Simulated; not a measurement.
Te2Mo (space group P-6m2, No. 187). Coordinates: the geometry relaxed with DFT PBE+D3(BJ), scalar-relativistic, plane waves, PAW.

```
CELL_PARAMETERS angstrom
3.49525 0.00000 0.00000
-1.74762 3.02697 0.00000
0.00000 0.00000 7.62447
ATOMIC_POSITIONS crystal
Te 0.33333 0.66667 0.76142
Te 0.33333 0.66667 0.23858
Mo 0.00000 0.00000 0.00000
```

Bonds are taken as Mo–Te below 3.1 Å. Simplification: prune 0- and 1-connected atoms, fold 2-connected ones into links.

What net does this leave?

The result is a binodal (3,6)-connected, two-periodic (layers) net: Te is a 3-connected node; Mo is a 6-connected node, in the ratio 2:1. It is the net of the trigonal-prismatic layers of 2H-MoS2. The layers lie parallel to (001).

| node | links | point symbol | coordination sequence |
| --- | --- | --- | --- |
| Te | 3 | 4³ | 3 13 9 24 15 36 |
| Mo | 6 | 4³·6¹² | 6 6 18 12 30 18 |

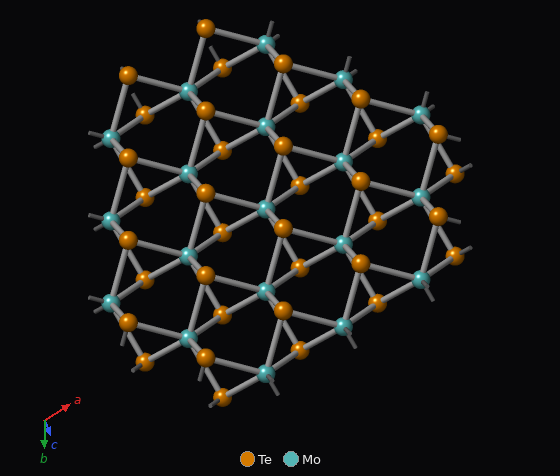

Nodes are coloured by element. One layer is drawn. Short stubs are edges that leave the cut-out.

Cost: a run of the PBE+D3(BJ) cell relaxation behind this (3 atoms in its input) took 42 s of wall time on one thread of Arm Neoverse V2. Command: `dft run input.yaml --threads 1 --pin off --max-ram 2560MiB --backend cpu --events-out ev --progress --plain --runs-dir out`. The host was shared with other jobs. The program was a development build.
